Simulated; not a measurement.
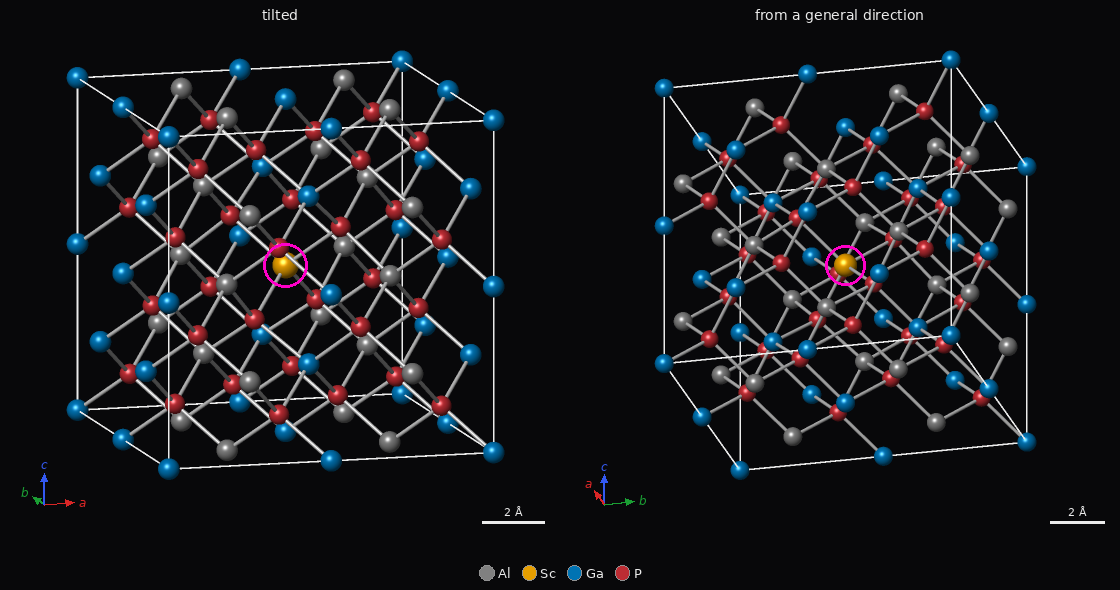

A ball-and-stick rendering, viewed slightly off an axis and from a general direction. Thin lines show the supercell, with boundary atoms drawn in all their periodic places. The host is AlGaP2, in a cell of 64 sites, and the cell carries a charge of +1. A ring marks the defect's site.

Q: Describe the defect.

A: Scandium on a gallium site (a substitutional impurity). It is bonded to four P in a tetrahedral arrangement at about 2.5 Å.

The calculation: DFT PBE, scalar-relativistic, plane waves, PAW, with wavefunction cutoff 420 eV, k-mesh 1×1×1, Gaussian smearing of 0.01 eV, collinear spins.

Q: Does the cell have a net magnetic moment?

A: Yes, 1.0 μB in the cell.

The atoms were relaxed in the host's cell with DFT PBE, scalar-relativistic, plane waves, PAW.

Timing: a run of the PBE relaxation behind this (64 atoms in its input) took 27 s of wall time on 4 threads of Intel Xeon 6975P-C (Granite Rapids), with a peak memory of 2.3 GiB. The machine was shared, so the time is rough. The program was a development build.
